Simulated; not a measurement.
```yaml
crystal:
  lattice:
    - [3.18518, 0.00000, 0.00000]
    - [-1.59259, 2.75844, 0.00000]
    - [0.00000, 0.00000, 22.31500]
  atoms:
    - { symbol: Mo, position: [0.66667, 0.33333, 0.33311] }
    - { symbol: Mo, position: [0.33333, 0.66667, 0.66644] }
    - { symbol: Mo, position: [0.00000, 0.00000, 0.99978] }
    - { symbol: S, position: [0.33333, 0.66667, 0.06980] }
    - { symbol: S, position: [0.00000, 0.00000, 0.40313] }
    - { symbol: S, position: [0.66667, 0.33333, 0.73647] }
    - { symbol: S, position: [0.00000, 0.00000, 0.26309] }
    - { symbol: S, position: [0.66667, 0.33333, 0.59642] }
    - { symbol: S, position: [0.33333, 0.66667, 0.92976] }
```

Space group R3m; a cell that goes back to a database of computed crystals (as listed there, or changed since), not necessarily the ambient phase; computed without spin polarisation.

Computed with DFT PBE, scalar-relativistic, plane waves, PAW.

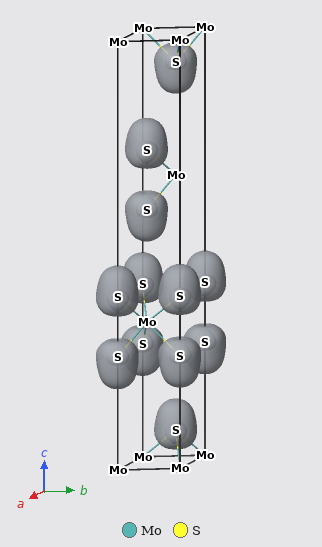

MoS₂. Isosurface of the electron localisation function at 0.7 (grey), seen slightly off an axis. Core shells and regions of very low density are left out. Sticks mark near contacts.

In a PAW calculation such maps are meaningful between the atoms, not at the nuclei.

Question: Identify the bonds, lone pairs and shells in this picture.

Answer: The surface consists of six regions wrapped around S (the valence shell of each), counted in one cell of 9 atoms. Any copies at cell faces, edges or corners count once. Along the contacts the grid gives the following. Mo–S (2.41 Å): the ELF peaks at about 0.85 in the valence shell of S, 0.8 Å from its nucleus, and is about 0.45 at the midpoint.

Question: Does the calculation give a band gap?

Answer: It is gapped, with a Kohn–Sham gap of 1.5 eV at the computed k-points, an upper bound to the gap of this method.

A run of the PBE cell relaxation behind this (3 atoms in its input) took 4.6 min on one thread of Intel Xeon Platinum 8488C (Sapphire Rapids), with a peak memory of 0.58 GiB. Launch command: `dft run input.yaml --threads 1 --pin off --max-ram 2560MiB --backend cpu --events-out ev --progress --plain --runs-dir out`. The host was shared, and the program was a development build.
